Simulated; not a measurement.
# Calculations on CrB

## 1. Relaxation

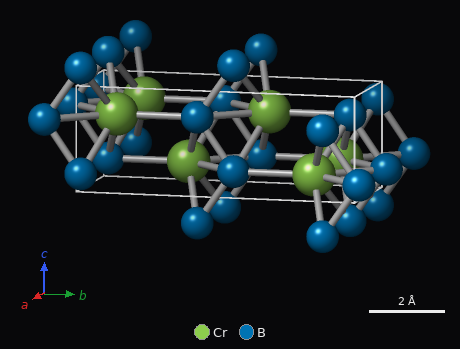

Starting structure of a crystal of CrB (set up in Cmcm). Style: ball-and-stick. Shown: the conventional cell (2 times the calculation's cell), slightly off an axis. Lengths and directions refer to the drawn axes.

Case: relaxed at 3 GPa.

All numbers below come from DFT PBEsol, scalar-relativistic, plane waves, PAW.

Input
```yaml
crystal:
  lattice:
    - [1.4329819324, -3.8499055008, 0.0]
    - [1.4329819324, 3.8499055008, 0.0]
    - [0.0, 0.0, 2.8662237555]
  atoms:
    - { symbol: Cr, position: [0.8545375601, 0.1454624399, 0.75] }
    - { symbol: Cr, position: [0.1454624399, 0.8545375601, 0.25] }
    - { symbol: B, position: [0.5652300355, 0.4347699645, 0.75] }
    - { symbol: B, position: [0.4347699645, 0.5652300355, 0.25] }
basis:
  ecutwfc: 420
kpoints:
  mp_grid: { grid: [16, 16, 14] }
hamiltonian:
  xc: pbesol
scf:
  occupations: { method: gaussian, width: 0.1 }
output:
  forces: true
  stress: true
  eigenvalues: true
  write_density: true
  write_potential: true
  elf: true
  volumetric_format: npy
relax:
  adjacent_minimum: "off"
  f_tol: 0.008
  max_steps: 50
  cell: { stress_tol: 0.08, p_target: 3.0 }
```

Run as
```bash
dft run input.yaml --threads 1 --pin off --max-ram 2560MiB --backend cpu --events-out ev --progress --plain --runs-dir out
```

Q: Predict the outcome.

A: No atom moves by more than 0.005 Å relative to the cell. The drawn cell changes as follows: a 2.866 → 2.883 Å (+0.6 %), b 7.700 → 7.751 Å (+0.7 %), c 2.866 → 2.885 Å (+0.7 %); the volume changes by +1.9 %. Among the contacts that change: Cr1–Cr2 2.659 → 2.679 Å, Cr1–Cr2 (another image) 2.588 → 2.603 Å, Cr1–B3 2.165 → 2.179 Å, Cr1–B4 2.119 → 2.132 Å. The space group stays Cmcm (No. 63). The energy falls by 6.1 meV per atom in 3 accepted moves (4 points after the start). With the target pressure of 3 GPa, the enthalpy E + pV changes by −3.3 meV per atom. Largest force component: 0.096 eV/Å at the start, 0.0068 eV/Å at the end. The pressure goes from 9.83 to 3.03 GPa. At 1 point the geometry stayed and the basis and grid were re-selected for the new cell (energy shift of 0.2 meV per atom at most each time). The run took 2.5 min on 1 thread of Arm Neoverse V1 (shared host), peak memory 0.7 GiB.

Limits of the set-up: an element that often carries a moment was run without spin polarisation.

## 2. Relaxation

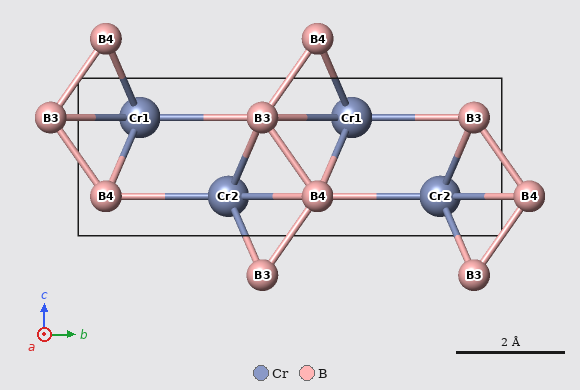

Starting structure of solid CrB (set up in Cmcm). Style: ball-and-stick. Shown: the conventional cell (2 times the calculation's cell), along the a axis. Lengths and directions refer to the drawn axes.

Case: relaxed at -3 GPa.

Computed with an electronic-structure code, DFT PBEsol, scalar-relativistic, plane waves, PAW.

Input
```yaml
crystal:
  lattice:
    - [1.4602758585, -3.923234434, 0.0]
    - [1.4602758585, 3.923234434, 0.0]
    - [0.0, 0.0, 2.9208165579]
  atoms:
    - { symbol: Cr, position: [0.8545375601, 0.1454624399, 0.75] }
    - { symbol: Cr, position: [0.1454624399, 0.8545375601, 0.25] }
    - { symbol: B, position: [0.5652300355, 0.4347699645, 0.75] }
    - { symbol: B, position: [0.4347699645, 0.5652300355, 0.25] }
basis:
  ecutwfc: 420
kpoints:
  mp_grid: { grid: [16, 16, 14] }
hamiltonian:
  xc: pbesol
scf:
  occupations: { method: gaussian, width: 0.1 }
output:
  forces: true
  stress: true
  eigenvalues: true
relax:
  adjacent_minimum: "off"
  f_tol: 0.008
  max_steps: 50
  cell: { stress_tol: 0.08, p_target: -3.0 }
```

Run as
```bash
dft run input.yaml --threads 1 --pin off --max-ram 2560MiB --backend cpu --events-out ev --progress --plain --runs-dir out
```

Question: What does the optimiser find from here?

Answer: The energy falls by 5.7 meV per atom in 3 accepted moves (4 points after the start). With the target pressure of -3 GPa, the enthalpy E + pV changes by −2.8 meV per atom. Largest force component: 0.087 eV/Å at the start, 0.0071 eV/Å at the end. The pressure goes from −8.65 to −3.02 GPa. At 1 point the geometry stayed and the basis and grid were re-selected for the new cell (energy shift of 0.2 meV per atom at most each time). No atom moves by more than 0.005 Å relative to the cell. The volume changes by −1.8 %, with a 2.921 → 2.904 Å (−0.6 %), b 7.846 → 7.796 Å (−0.6 %), c 2.921 → 2.902 Å (−0.6 %). Some distances before and after: Cr1–Cr2 2.710 → 2.691 Å, Cr1–Cr2 (another image) 2.638 → 2.623 Å, Cr1–B3 2.206 → 2.191 Å, Cr1–B4 2.159 → 2.146 Å. The space group stays Cmcm (No. 63).

Limits of the set-up: an element that often carries a moment was run without spin polarisation.

## 3. Series

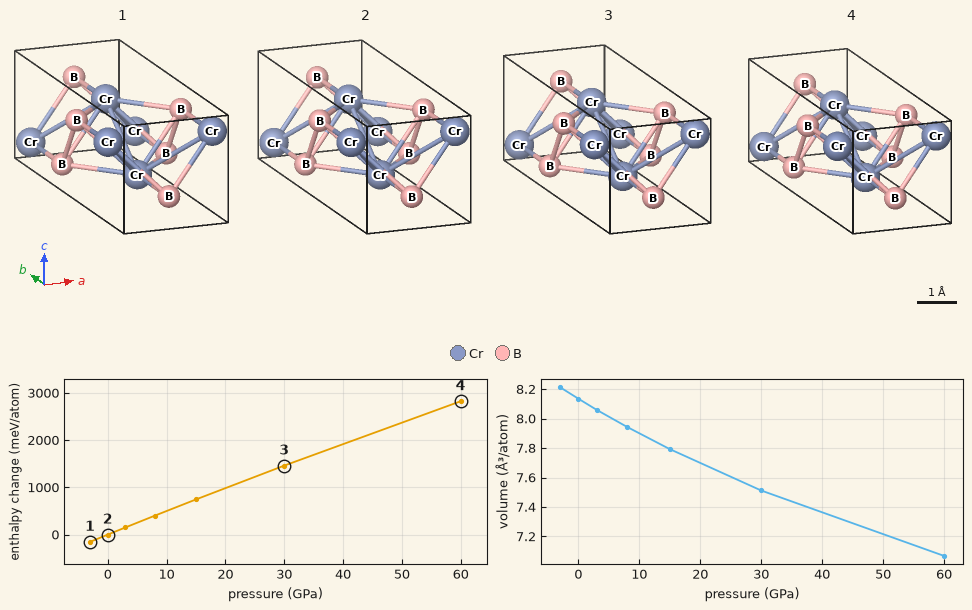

Members of a series of calculations on crystalline CrB (set up in Cmcm), marked on the first curve. Style: ball-and-stick. Shown: the conventional cell (2 times the calculation's cell), from a free direction. Lengths and directions refer to the drawn axes.

All numbers below come from DFT PBEsol, scalar-relativistic, plane waves, PAW. Set-up: plane-wave cutoff 420 eV; occupations gaussian; smearing width 0.1 eV; no spin polarisation. The k-mesh is chosen for each cell (16×16×14, 16×16×16).

**How does the crystal respond to pressure?**

The structure is relaxed at several pressures. 1 (pressure −3.0 GPa): enthalpy change −153 meV/atom, volume 8.21 Å³ per atom. 2 (pressure 0.0 GPa): enthalpy change 0.0 meV/atom, volume 8.14 Å³ per atom. 3 (pressure 30.0 GPa): enthalpy change 1461 meV/atom, volume 7.51 Å³ per atom. 4 (pressure 60.0 GPa): enthalpy change 2824 meV/atom, volume 7.07 Å³ per atom. The rest compares 1 with 4. The volume changes by −13.9 %, with a 2.904 → 2.746 Å (−5.4 %), b 7.796 → 7.447 Å (−4.5 %), c 2.902 → 2.765 Å (−4.7 %). Among the bonded contacts that change: Cr–Cr 2.623 → 2.478 Å, B–Cr 2.257 → 2.136 Å, B–Cr 2.146 → 2.040 Å.

Limits of the set-up: an element that often carries a moment was run without spin polarisation.
